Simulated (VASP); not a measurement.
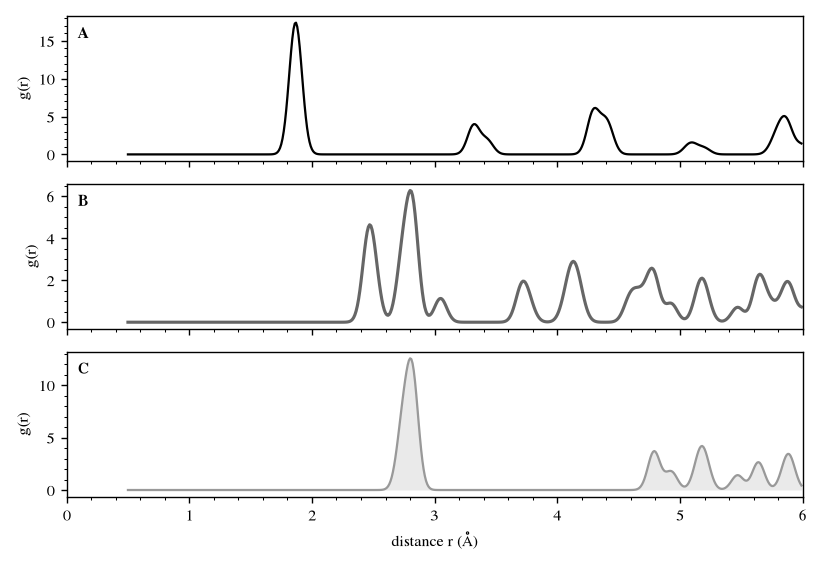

Element-resolved g(r), computed from the atomic positions of CoO2, each distance broadened by a Gaussian of σ = 0.05 Å. Basis of the simulation: a cell listed in the Materials Project, as set up for an electronic-structure calculation.

```cif
data_structure
_symmetry_space_group_name_H-M 'P-1'
_symmetry_Int_Tables_number 2
_cell_length_a 2.7372
_cell_length_b 2.8205
_cell_length_c 5.1535
_cell_angle_alpha 75.284
_cell_angle_beta 75.089
_cell_angle_gamma 60.976
_cell_volume 33.22
loop_
_atom_site_label
_atom_site_type_symbol
_atom_site_symmetry_multiplicity
_atom_site_Wyckoff_symbol
_atom_site_fract_x
_atom_site_fract_y
_atom_site_fract_z
_atom_site_occupancy
Co1 Co 1 a 0.00000 0.00000 0.00000 1
O1 O 2 i 0.60551 0.60428 0.19058 1
```

Q: Which pair of elements belongs to which panel?

A: panel A is Co–O (first distance 1.86–1.89 Å); panel B is O–O (first distance 2.46 Å); panel C is Co–Co (first distance 2.74 Å).

Q: Give the first two coordination shells of each pair (distances closer than 0.12 Å counted as one shell; neighbours averaged over all atoms of the first element).

A:
```csv
pair,first shell (Å),neighbours in it,second shell (Å),neighbours in the second
Co–O,1.86–1.89,6 O per Co,3.32–3.43,6
O–O,2.46–2.51,3 O per O,2.74–2.82,6
Co–Co,2.74–2.82,6 Co per Co,4.79,4
```

Cost: the PBE single point behind this (3 atoms in its input) needed 6.4 min of wall time on one MPI rank of Intel Xeon Platinum 8559C (Emerald Rapids). Command: `mpirun -np 1 vasp_std > vasp.out`. The host was shared, so the time is rough.
